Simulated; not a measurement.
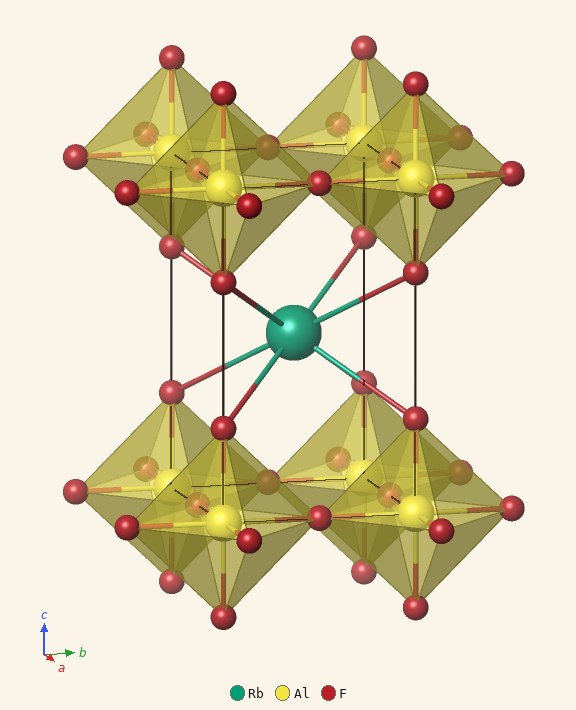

A polyhedral rendering, viewed slightly off an axis. One conventional unit cell is framed, with atoms on its boundary repeated. Some atoms of the next cells are drawn as well.

RbAlF4, space group P4/mmm (No. 123), a = 3.658 Å, b = 3.658 Å, c = 6.265 Å, α = 90.00°, β = 90.00°, γ = 90.00°. Origin of the cell: a structure as deposited in the Crystallography Open Database. Earlier steps of the study may have refined or changed the cell and positions. It went into a calculation with the program.

This one geometry was computed with an electronic-structure code (DFT, plane waves, PAW) at six levels of theory: dielectric-dependent PBE0 (fraction 1/eps_inf of PBE), PBE, LDA, HSE06, PBE0 and r2SCAN. It was relaxed beforehand with r2SCAN.

Question: Which level gives the highest pressure at this volume, and what does that say about its equilibrium volume?

Answer: Highest: PBE (4.1 GPa), which points to the largest equilibrium volume. Lowest, with the smallest volume: LDA (-3.4 GPa). Levels within 0.5 GPa of each other can't be told apart.

Question: How does the band gap change with the level of theory?

Answer: LDA: a gap of 6.83 eV, indirect; PBE: a gap of 7.20 eV, indirect; r2SCAN: a gap of 8.06 eV, indirect; HSE06: a gap of 9.41 eV, indirect; PBE0: a gap of 10.18 eV, indirect; dielectric-dependent PBE0 (fraction 1/eps_inf of PBE): a gap of 13.03 eV, indirect.

Question: Collect the results in a table.

Answer:
| level | cutoff (eV) | k-mesh of the run's cell | gap (eV) | pressure (GPa) |
| --- | --- | --- | --- | --- |
| dielectric-dependent PBE0 (fraction 1/eps_inf of PBE) | 420 | 4×4×2 | 13.03 | -1.8 |
| PBE | 420 | 8×8×4 | 7.20 | 4.1 |
| LDA | 420 | 8×8×4 | 6.83 | -3.4 |
| HSE06 | 420 | 4×4×2 | 9.41 | 1.0 |
| PBE0 | 420 | 4×4×2 | 10.18 | 0.9 |
| r2SCAN | 500 | 8×8×4 | 8.06 | 0.0 |

Gaps are taken on the k-mesh or band path of each run.

Timing: 6 timed runs behind this (inputs of 6 atoms) took 2.3 to 34 s of wall time each (median 12 s), on 2 threads of AMD EPYC 7R13 (Zen 3), plus one NVIDIA H100 GPU for 3 of the runs. Among them: LDA single point, 2.3 s on 2 threads; PBE band structure, 3.4 s on 2 threads; r2SCAN single point, 5.1 s on 2 threads; PBE0 single point, 22 s on one NVIDIA H100 GPU, with 2 threads; HSE06 single point, 34 s on one NVIDIA H100 GPU, with 2 threads. This isn't a like-for-like benchmark. The hosts were shared, so the times are rough. The program was a development build.
